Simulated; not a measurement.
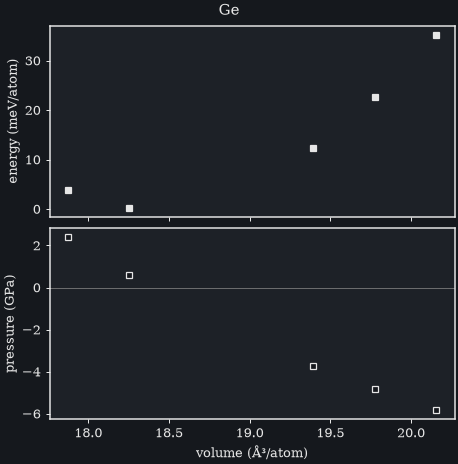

The plot gives the computed energy and pressure against volume for Ge, space group Imma (No. 74).

The given structure:
```
Ge
1.0
    -2.49590    2.65086    1.43695
     2.49590   -2.65086    1.43695
     2.49590    2.65086   -1.43695
Ge
2
Direct
  0.31406 0.06406 0.25000
  0.68594 0.93594 0.75000
```

Calculation: all-electron LAPW DFT, no spin polarisation; energies at scaled volumes of the given cell, shape and fractions fixed, counted from the fit's minimum, third-order Birch-Murnaghan fit. Level: PBEsol.

k mesh 11×11×11; occupations Fermi–Dirac; smearing width 0.05 eV; potentials all electron LAPW, scalar relativistic; program settings basis error eV/atom 0.0005.

The points at volume 18.63 Å³/atom and 19.01 Å³/atom are left out of the plot. What values does the calculation give there?

| volume (Å³/atom) | energy (meV/atom) | pressure (GPa) |
| --- | --- | --- |
| 18.63 | 0.81 | −1.03 |
| 19.01 | 4.98 | −2.46 |

Caveats: the atomic fractions, and in a volume scan the shape, are frozen while scaling, which makes layered, chain and framework solids too stiff.

The PBEsol equation of state behind this (2 atoms in its input) took 4.2 min on one thread of Arm Neoverse V2. The host was shared with other jobs. The program was a development build.
